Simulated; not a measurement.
Start from this file.

```
CELL_PARAMETERS angstrom
4.41952 0.00000 0.00000
0.00000 4.41952 0.00000
0.00000 0.00000 4.41952
ATOMIC_POSITIONS crystal
Si 0.00000 0.00000 0.00000
C 0.25000 0.25000 0.25000
Si 0.00000 0.50000 0.50000
C 0.25000 0.75000 0.75000
Si 0.50000 0.00000 0.50000
C 0.75000 0.25000 0.75000
Si 0.50000 0.50000 0.00000
C 0.75000 0.75000 0.25000
```

Summarise the structure in words.

The material is SiC. The lattice is face-centred cubic and the space group F-43m (No. 216). Its structure type: zinc blende (sphalerite type). One cell contains 4 Si, 4 C, 8 atoms in all. Si is linked to four C in a tetrahedral arrangement at 1.91 Å. The neighbours of C are four Si in a tetrahedral arrangement at 1.91 Å. The bonds build a three-dimensional framework.

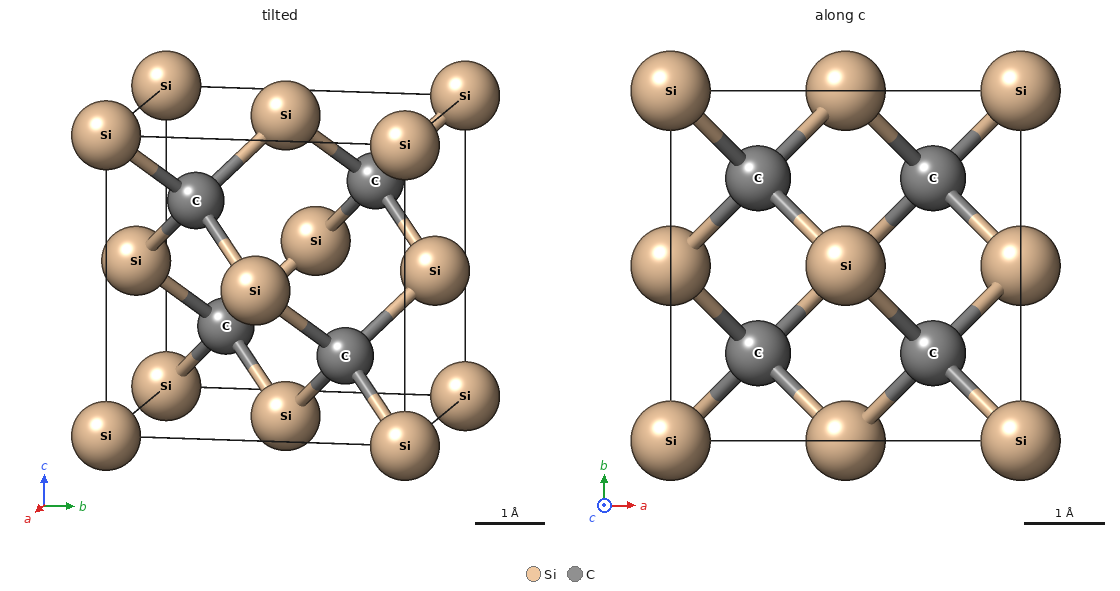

The structure above is drawn in ball-and-stick style and viewed slightly off an axis and along the c axis. The parallelepiped is the conventional unit cell. Colours: silicon light orange, carbon grey.

The structure comes from a structure as deposited in the Crystallography Open Database. The cell was then strained or its atoms displaced on purpose. A calculation with the program used it as input.

At this level of theory the cell isn't at rest (stretched, at -5 GPa), so its distances can differ from those at equilibrium, the more so the softer the solid.

Run time: the PBE single point behind this (2 atoms in its input) took 1.3 s on one thread (processor not recorded). The program was a development build.
